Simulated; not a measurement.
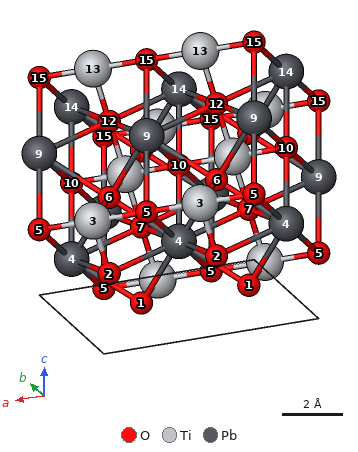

This is the input geometry for a constrained relaxation of a slab of composition TiPbO3 (cut from the Pm-3m phase). Style: ball-and-stick. Shown: the 2 × 1 repeat of the cell, outlined in the plane, without the vacuum, from a free direction.

Case: clean slab, lower half held. The slab is the (1 1 0) face of TiPbO3. 7 atoms are held fixed.

Computed with an electronic-structure code, DFT PBEsol, scalar-relativistic, plane waves, PAW.

Input
```yaml
crystal:
  lattice:
    - [3.919328809, 0.0, 0.0]
    - [0.0, 5.5427679572, 0.0]
    - [0.0, 0.0, 23.9284599464]
  atoms:
    - { symbol: O, position: [0.5, 0.25, 0.3552255356] }
    - { symbol: O, position: [0.5, 0.75, 0.3552255356] }
    - { symbol: Ti, position: [0.5, 0.0, 0.4131353213] }
    - { symbol: Pb, position: [0.0, 0.5, 0.4131353213] }
    - { symbol: O, position: [0.0, 0.0, 0.4131353213] }
    - { symbol: O, position: [0.5, 0.75, 0.4710451071] }
    - { symbol: O, position: [0.5, 0.25, 0.4710451071] }
    - { symbol: Ti, position: [0.5, 0.5, 0.5289548929] }
    - { symbol: Pb, position: [0.0, 0.0, 0.5289548929] }
    - { symbol: O, position: [0.0, 0.5, 0.5289548929] }
    - { symbol: O, position: [0.5, 0.25, 0.5868646787] }
    - { symbol: O, position: [0.5, 0.75, 0.5868646787] }
    - { symbol: Ti, position: [0.5, 0.0, 0.6447744644] }
    - { symbol: Pb, position: [0.0, 0.5, 0.6447744644] }
    - { symbol: O, position: [0.0, 0.0, 0.6447744644] }
basis:
  ecutwfc: 420
kpoints:
  mp_grid: { grid: [7, 5, 1] }
hamiltonian:
  xc: pbesol
scf:
  occupations: { method: gaussian, width: 0.05 }
output:
  forces: true
  eigenvalues: true
  write_density: true
  write_potential: true
  elf: true
  volumetric_format: npy
relax:
  adjacent_minimum: "off"
  f_tol: 0.03
  max_steps: 70
  constraints: [{ sites: [0, 1, 2, 3, 4, 5, 6] }]
efield:
  axis: 3
  dipole_correction: true
  ramp_width: 0.04
```

Command:
```bash
dft run input.yaml --threads 2 --pin off --max-ram 5120MiB --backend cpu --events-out ev --progress --plain --runs-dir out
```

Q: Where does the constrained relaxation end?

A: The energy falls by 2.101 eV per cell of the calculation in 7 accepted moves (8 points after the start). The largest force component left free by the constraints goes from 4.4 to 0.018 eV/Å. The line search rejected the trial step at point 6 of the run, counted from 0. Pb9 moves most: 0.41 Å along the normal (−c). By element the largest moves are Pb 0.41 Å, O 0.29 Å, Ti 0.20 Å. The cell stays as it was. Near-neighbour distances that change, for instance: Pb9–O15 2.771 → 3.472 Å, O10–Pb14 2.771 → 2.335 Å, O5–Pb9 2.771 → 2.359 Å, Pb9–O11 2.771 → 3.139 Å. Bond angles that change, for instance: Ti13–O15–Ti13 180.0° → 152.1°, O15–Ti13–O15 180.0° → 152.1°, O10–Ti8–O10 180.0° → 156.9°.

The end point in the same view:

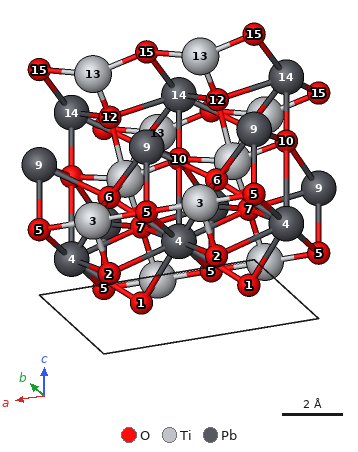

Time and hardware: a run of the PBEsol relaxation behind this (15 atoms in its input) took 12 min on 2 threads of Intel Xeon at 2.5 GHz (Skylake/Cascade Lake), with a peak memory of 1.1 GiB. The host was shared with other jobs. The program was a development build.
